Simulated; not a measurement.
# Run report: ZrSe$_{3}$, band-structure calculation (part 2 of 2)

Continued. System: ZrSe$_{3}$ (P2₁/m, 8 atoms in the cell). Method: DFT, PBE0, plane waves, PAW, no spin polarisation; cutoff 420 eV, 4×4×2 k-mesh, fixed occupations. The structure derives from an entry of the Crystallography Open Database. The geometry comes from this level: r2scan-rvv10.

Geometry of the input (Å; fractional positions):
```
5.4567  0.0000  -0.0048
0.0000  3.7638  0.0000
-1.2481  0.0000  9.3973
Zr 0.2856  0.2500  0.6563
Zr 0.7144  0.7500  0.3437
Se 0.7631  0.2500  0.5548
Se 0.2369  0.7500  0.4452
Se 0.4564  0.2500  0.1734
Se 0.5436  0.7500  0.8266
Se 0.8850  0.2500  0.1678
Se 0.1150  0.7500  0.8322
```

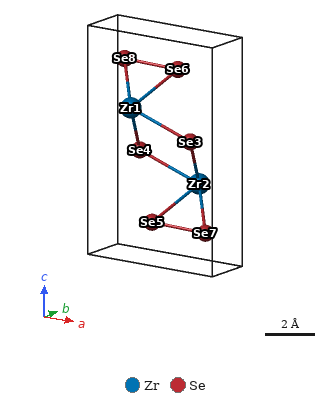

**Figure 1.** The structure (ball-and-stick view of the cell of the calculation, seen slightly off an axis; atoms are numbered from 1 in the order of the input).

### Log, continued
```
SCF iter   1: F=—  HF=-41203.772798 eV  |F-HF|=—  |Δ(HF+E_count)|=         —  Δρ=5.54e-5  dr2=7.95e-6  ethr=2.03e-6  ⟨swp⟩=2.6  Hψ=2652  notcnv=0
preconditioner: auto → none  [insulator: Δε(μ)=1.769 eV  Ē_g=9.719 eV  n_scr=56 (ndim 8)  ℏωp=17.7 eV  f_vac=0.063]
SCF iter   2: F=—  HF=-41203.772805 eV  |F-HF|=—  |Δ(HF+E_count)|=   7.03e-6  Δρ=2.69e-5  dr2=3.03e-6  ethr=5.15e-9  ⟨swp⟩=4.0  Hψ=4699  notcnv=0
SCF iter   3: F=—  HF=-41203.772812 eV  |F-HF|=—  |Δ(HF+E_count)|=   6.83e-6  Δρ=1.78e-5  dr2=3.79e-7  ethr=7.77e-10  ⟨swp⟩=4.7  Hψ=3858  notcnv=0  defer=2
SCF iter   4: F=—  HF=-41203.772812 eV  |F-HF|=—  |Δ(HF+E_count)|=   2.77e-7  Δρ=6.38e-6  dr2=6.73e-8  ethr=2.93e-10  ⟨swp⟩=4.6  Hψ=2863  notcnv=0  defer=16
SCF iter   5: F=—  HF=-41203.772812 eV  |F-HF|=—  |Δ(HF+E_count)|=   1.99e-8  Δρ=2.24e-6  dr2=2.60e-8  ethr=5.23e-11  ⟨swp⟩=4.9  Hψ=3331  notcnv=0  defer=10
SCF iter   6: F=-41203.772812 eV  HF=-41203.772812 eV  |F-HF|=9.60e-10  |Δ(HF+E_count)|=   3.22e-9  Δρ=3.99e-7  dr2=1.29e-9  ethr=2.12e-11  ⟨swp⟩=4.9  Hψ=3028  notcnv=0  defer=16
SCF 3 converged in 6 iterations: F = -41203.772812 eV  dr2 = 1.29e-9
  Residual-converged pass: ⟨swp⟩=4.0  Hψ=3643  notcnv=0  max |occ|·‖R‖ = 6.3e-7 eV (tolerance 6.5e-7 eV)  dr2=1.31e-9  dr2_onsite=5.93e-11  max |Δocc| = 0.0e0
hybrid outer 2: dexx = +6.079e-6 eV, tail = 1.91e-7 eV, Δε = 4.71e-3 eV (about 1.87e-4 eV left of the loop's levels), ΔF = 9.20e-3 eV/Å (tail 1.65e-3)
Frozen-core exchange: fock
SCF iter   1: F=—  HF=-41203.772809 eV  |F-HF|=—  |Δ(HF+E_count)|=         —  Δρ=1.51e-6  dr2=5.21e-9  ethr=7.95e-10  ⟨swp⟩=4.6  Hψ=2785  notcnv=0
preconditioner: auto → none  [insulator: Δε(μ)=1.768 eV  Ē_g=9.719 eV  n_scr=56 (ndim 8)  ℏωp=17.7 eV  f_vac=0.063]
SCF iter   2: F=—  HF=-41203.772809 eV  |F-HF|=—  |Δ(HF+E_count)|=   1.44e-8  Δρ=1.15e-6  dr2=3.82e-9  ethr=4.14e-12  ⟨swp⟩=5.4  Hψ=4762  notcnv=0  defer=5
SCF iter   3: F=-41203.772809 eV  HF=-41203.772809 eV  |F-HF|=3.20e-10  |Δ(HF+E_count)|=   5.59e-9  Δρ=7.97e-7  dr2=6.67e-10  ethr=3.03e-12  ⟨swp⟩=4.7  Hψ=2960  notcnv=0  defer=11
SCF 4 converged in 3 iterations: F = -41203.772809 eV  dr2 = 6.67e-10
  Residual-converged pass: ⟨swp⟩=2.9  Hψ=3025  notcnv=0  max |occ|·‖R‖ = 6.4e-7 eV (tolerance 6.5e-7 eV)  dr2=6.78e-10  dr2_onsite=6.06e-11  max |Δocc| = 0.0e0
hybrid outer 3: dexx = +3.865e-9 eV, tail = 1.57e-9 eV, Δε = 7.24e-5 eV (about 1.51e-5 eV left of the loop's levels), ΔF = 2.32e-4 eV/Å (tail 3.10e-4)
NSCF: frozen V_eff on 9 k-points
hybrid SCF converged: 3 outer / 17 inner (+6 warm-up), last move |dexx| = 3.87e-9 eV, tail = 1.57e-9 eV
Stability not checked: this state was not tested for a lower state beside it, because the functional holds exact exchange (a hybrid, or Hartree-Fock), whose exchange loop this test does not read (fock_operator; see scf.lower_state_search)
Free energy (F): -41203.772809 eV
Frozen-core exchange: fock
Harris-Foulkes:  -41203.772809 eV  (|F-HF|=3.20e-10)
Internal energy: -41203.772809 eV  (E = F + TS)
E sigma→0 (E₀):  -41203.772809 eV
Fermi energy:    8.529029 eV
--- Per-component energies (eV) ---
  E_band       = -2869.572834
  E_kinetic    = 1371.860742
  E_local      = -16476.956169  (includes V_loc(G=0)·N_el)
  E_nonlocal   = -3421.267115
  E_hartree    = 7928.080423
  E_xc         = -732.986480
  E_vxc        = -752.329686  (∫ρ·V_xc dr)
  E_exx        = -522.402572  (= α·E_x^exact, valence–valence)
  E_paw        = -17072.428918  (= ΣΔE_a)
  E_vpaw       = 1597.767379  (= ΣTr[D̂ρ^β])
  E_aug_tail   = -0.003564  (compensation charges beyond the density's cutoff)
  E_ewald      = -12270.331760
  E_core_change = -7.337397  (= ΣΔE_core)
  E_smearing   = -0.000000  (= −TS)
  E_closure    = 0.000001  (closes the sum)
  Σ components = -41203.772809   (vs F -41203.772809, Δ=7.28e-12)
--- Forces (eV/Å), atoms counted from 1 ---
  atom   1  Zr     0.00441594     0.00000000     0.02565560
  atom   2  Zr    -0.00441594     0.00000000    -0.02565560
  atom   3  Se    -0.00309235     0.00000000    -0.10104096
  atom   4  Se     0.00309235     0.00000000     0.10104096
  atom   5  Se     0.26528642     0.00000000     0.13250747
  atom   6  Se    -0.26528642     0.00000000    -0.13250747
  atom   7  Se    -0.26200262     0.00000000     0.14499993
  atom   8  Se     0.26200262     0.00000000    -0.14499993
  max |Σ_I F_I| component: 0.00e0 eV/Å
--- Stress (GPa, compression-positive) ---
       -0.577843      -0.000000       0.025460
       -0.000000       0.209591      -0.000000
        0.025460      -0.000000       0.174218
  P = ⅓ Tr σ = -0.0647 GPa (-0.647 kbar)
--- Band table (eV; the first three rows and the last of 18) ---
  k-point 0: bands = ["-44.1621", "-44.1614", "-43.1106", "-43.1106", "-43.0175", "-43.0175", "-43.0109", "-43.0109", "-43.0041", "-43.0040", "-42.9742", "-42.9742", "-42.9654", "-42.9653", "-42.8020", "-42.8019", "-42.7987", "-42.7987", "-42.7784", "-42.7784", "-42.7754", "-42.7754", "-42.0145", "-42.0133", "-42.0116", "-42.0114", "-41.9983", "-41.9981", "-41.9968", "-41.9946", "-41.9893", "-41.9890", "-20.8823", "-20.8508", "-20.7576", "-20.7499", "-20.7181", "-20.6955", "-7.7381", "-7.3797", "-5.5244", "-4.3980", "-3.5245", "-3.5065", "2.1875", "2.6481", "3.4469", "3.6674", "3.8344", "5.0291", "5.1963", "5.9011", "6.3770", "7.2870", "7.5969", "7.7883", "7.8093", "7.8913", "8.4920", "8.5290", "10.6776", "11.1444", "12.7325", "13.0244", "13.0594", "13.2362"]
  k-point 1: bands = ["-44.1622", "-44.1614", "-43.1106", "-43.1106", "-43.0175", "-43.0175", "-43.0109", "-43.0109", "-43.0041", "-43.0040", "-42.9742", "-42.9742", "-42.9654", "-42.9653", "-42.8020", "-42.8019", "-42.7987", "-42.7987", "-42.7785", "-42.7784", "-42.7754", "-42.7754", "-42.0145", "-42.0133", "-42.0116", "-42.0114", "-41.9983", "-41.9981", "-41.9968", "-41.9946", "-41.9893", "-41.9890", "-20.8821", "-20.8509", "-20.7576", "-20.7499", "-20.7181", "-20.6955", "-7.6268", "-7.5181", "-5.4854", "-4.3979", "-3.5260", "-3.5051", "2.3328", "2.5036", "2.7522", "3.6838", "4.9403", "5.0047", "5.2001", "6.0236", "6.4505", "6.9276", "7.3441", "7.6790", "7.7977", "7.8807", "8.4350", "8.4604", "10.5545", "11.2921", "12.7423", "13.0016", "13.0752", "13.2496"]
  k-point 2: bands = ["-44.1589", "-44.1584", "-43.1107", "-43.1107", "-43.0174", "-43.0174", "-43.0106", "-43.0106", "-43.0044", "-43.0044", "-42.9742", "-42.9742", "-42.9654", "-42.9653", "-42.8015", "-42.8013", "-42.7984", "-42.7984", "-42.7781", "-42.7781", "-42.7751", "-42.7751", "-42.0145", "-42.0136", "-42.0116", "-42.0115", "-41.9979", "-41.9978", "-41.9965", "-41.9949", "-41.9889", "-41.9887", "-20.8598", "-20.8578", "-20.8425", "-20.8269", "-20.7056", "-20.6897", "-7.4699", "-7.2463", "-5.3263", "-4.3956", "-3.3983", "-3.3852", "2.5223", "2.5586", "3.5199", "3.7702", "4.1303", "4.4328", "4.8301", "5.5161", "5.6278", "6.5899", "6.7940", "6.8941", "7.1304", "7.2133", "7.3992", "7.5932", "11.9189", "12.1786", "12.8826", "12.8989", "13.0712", "13.1996"]
  k-point 17: bands = ["-44.1556", "-44.1556", "-43.1069", "-43.1069", "-43.0206", "-43.0206", "-43.0095", "-43.0095", "-43.0042", "-43.0042", "-42.9751", "-42.9751", "-42.9666", "-42.9666", "-42.8009", "-42.8009", "-42.7981", "-42.7981", "-42.7777", "-42.7777", "-42.7749", "-42.7749", "-42.0145", "-42.0145", "-42.0114", "-42.0114", "-41.9974", "-41.9974", "-41.9958", "-41.9958", "-41.9885", "-41.9885", "-20.9357", "-20.9357", "-20.8296", "-20.8296", "-20.6889", "-20.6889", "-6.8849", "-6.8849", "-4.6081", "-4.6081", "-4.1816", "-4.1816", "2.8872", "2.8872", "4.3107", "4.3107", "4.6123", "4.6123", "5.1656", "5.1656", "5.6858", "5.6858", "6.3024", "6.3024", "6.7549", "6.7549", "7.0121", "7.0121", "10.6923", "10.6923", "12.6081", "12.6081", "13.1213", "13.1213"]
```

### File rho_z.tsv
```
# z_ang	rho[e/angstrom^3]
# format = dft-planar-average/11
# lattice	5.456739633	0.000000000	-0.004817120
# lattice	0.000000000	3.763750607	0.000000000
# lattice	-1.248055323	0.000000000	9.397329420
# sites	8
# site	40	0.739142575	0.940937652	6.166073396
# site	40	3.469541734	2.822812955	3.226438904
# site	34	3.471597544	0.940937652	5.209507917
# site	34	0.737086766	2.822812955	4.183004383
# site	34	2.274058463	0.940937652	1.627598166
# site	34	1.934625846	2.822812955	7.764914134
# site	34	4.619682574	0.940937652	1.572218071
# site	34	-0.410998265	2.822812955	7.820294228
0.000000	4.292901e-2
0.148123	4.701991e-2
0.296245	6.031097e-2
0.444368	8.397160e-2
0.592490	1.208725e-1
0.740613	1.721702e-1
0.888735	2.467038e-1
1.036858	3.814118e-1
1.184981	6.502121e-1
1.333103	1.119357e0
1.481226	1.663385e0
1.629348	1.893725e0
1.777471	1.596396e0
1.925593	1.054167e0
2.073716	6.324529e-1
2.221838	4.145047e-1
2.369961	3.300807e-1
2.518084	3.185599e-1
2.666206	3.489786e-1
2.814329	4.002539e-1
2.962451	4.470530e-1
3.110574	4.759437e-1
3.258696	4.953147e-1
3.406819	5.118891e-1
3.554942	5.252228e-1
3.703064	5.533342e-1
3.851187	6.530145e-1
3.999309	8.597855e-1
4.147432	1.061044e0
4.295554	1.055943e0
4.443677	8.369065e-1
4.591799	6.072892e-1
4.739922	5.198245e-1
4.888045	6.072892e-1
5.036167	8.369065e-1
5.184290	1.055943e0
5.332412	1.061044e0
5.480535	8.597855e-1
5.628657	6.530145e-1
5.776780	5.533342e-1
5.924903	5.252228e-1
6.073025	5.118891e-1
6.221148	4.953147e-1
6.369270	4.759437e-1
6.517393	4.470530e-1
6.665515	4.002539e-1
6.813638	3.489786e-1
6.961760	3.185599e-1
7.109883	3.300807e-1
7.258006	4.145047e-1
7.406128	6.324529e-1
7.554251	1.054167e0
7.702373	1.596396e0
7.850496	1.893725e0
7.998618	1.663385e0
8.146741	1.119357e0
8.294864	6.502121e-1
8.442986	3.814118e-1
8.591109	2.467038e-1
8.739231	1.721702e-1
8.887354	1.208725e-1
9.035476	8.397160e-2
9.183599	6.031097e-2
9.331721	4.701991e-2
```

### File v_z.tsv
```
# z_ang	v_es[eV]	v_tot[eV]
# format = dft-planar-average/11
# xc	pbe0
# density_cutoff_ev	1680
# datasets	Zr=:simpson_from_first_knot:soft:fock:shift=0	Se=:simpson_from_first_knot:soft:fock:shift=0
# lattice	5.456739633	0.000000000	-0.004817120
# lattice	0.000000000	3.763750607	0.000000000
# lattice	-1.248055323	0.000000000	9.397329420
# sites	8
# site	40	0.739142575	0.940937652	6.166073396
# site	40	3.469541734	2.822812955	3.226438904
# site	34	3.471597544	0.940937652	5.209507917
# site	34	0.737086766	2.822812955	4.183004383
# site	34	2.274058463	0.940937652	1.627598166
# site	34	1.934625846	2.822812955	7.764914134
# site	34	4.619682574	0.940937652	1.572218071
# site	34	-0.410998265	2.822812955	7.820294228
0.000000	1.394660e1	9.585617e0
0.148123	1.386116e1	9.395865e0
0.296245	1.358992e1	8.817112e0
0.444368	1.307969e1	7.869094e0
0.592490	1.218570e1	6.474342e0
0.740613	1.065588e1	4.369314e0
0.888735	8.798108e0	1.922050e0
1.036858	7.300325e0	-1.364737e-1
1.184981	6.356342e0	-1.618424e0
1.333103	5.777989e0	-2.667059e0
1.481226	5.397127e0	-3.382272e0
1.629348	5.140433e0	-3.792302e0
1.777471	4.969062e0	-3.929022e0
1.925593	4.882908e0	-3.814574e0
2.073716	4.918416e0	-3.499338e0
2.221838	5.200278e0	-2.970320e0
2.369961	5.798116e0	-2.215137e0
2.518084	6.303290e0	-1.622840e0
2.666206	6.058187e0	-1.840700e0
2.814329	5.126593e0	-2.794999e0
2.962451	4.036255e0	-3.939394e0
3.110574	3.096997e0	-4.958712e0
3.258696	2.398155e0	-5.774575e0
3.406819	1.972632e0	-6.340240e0
3.554942	2.089528e0	-6.336197e0
3.703064	2.887035e0	-5.599689e0
3.851187	4.127643e0	-4.389664e0
3.999309	5.395095e0	-3.137512e0
4.147432	6.324605e0	-2.216469e0
4.295554	6.696078e0	-1.862414e0
4.443677	6.526959e0	-2.061794e0
4.591799	6.187043e0	-2.418062e0
4.739922	6.040975e0	-2.559536e0
4.888045	6.187043e0	-2.418062e0
5.036167	6.526959e0	-2.061794e0
5.184290	6.696078e0	-1.862414e0
5.332412	6.324605e0	-2.216469e0
5.480535	5.395095e0	-3.137512e0
5.628657	4.127643e0	-4.389664e0
5.776780	2.887035e0	-5.599689e0
5.924903	2.089528e0	-6.336197e0
6.073025	1.972632e0	-6.340240e0
6.221148	2.398155e0	-5.774575e0
6.369270	3.096997e0	-4.958712e0
6.517393	4.036255e0	-3.939394e0
6.665515	5.126593e0	-2.794999e0
6.813638	6.058187e0	-1.840700e0
6.961760	6.303290e0	-1.622840e0
7.109883	5.798116e0	-2.215137e0
7.258006	5.200278e0	-2.970320e0
7.406128	4.918416e0	-3.499338e0
7.554251	4.882908e0	-3.814574e0
7.702373	4.969062e0	-3.929022e0
7.850496	5.140433e0	-3.792302e0
7.998618	5.397127e0	-3.382272e0
8.146741	5.777989e0	-2.667059e0
8.294864	6.356342e0	-1.618424e0
8.442986	7.300325e0	-1.364737e-1
8.591109	8.798108e0	1.922050e0
8.739231	1.065588e1	4.369314e0
8.887354	1.218570e1	6.474342e0
9.035476	1.307969e1	7.869094e0
9.183599	1.358992e1	8.817112e0
9.331721	1.386116e1	9.395865e0
```

### Results in brief

- outcome: converged
- space group (tolerance 0.01 Å): P2₁/m (11)
- electrons treated: 120
- free energy: −41203.7728 eV
- Fermi energy: 8.529 eV
- gap on the k-point mesh: 1.77 eV
- pressure: −0.06 GPa
- largest force (length of the vector): 0.299 eV/Å
- hardware: 4 threads of Arm Neoverse V1, 24 GiB of memory available, shared host
- wall time: 3.5 min (CPU time 13 min)
- peak memory: 4.1 GiB

### Notes

The program warns: the exchange loop's threshold is looser than advised for the stress; the SCF threshold is looser than advised for the printed stress.
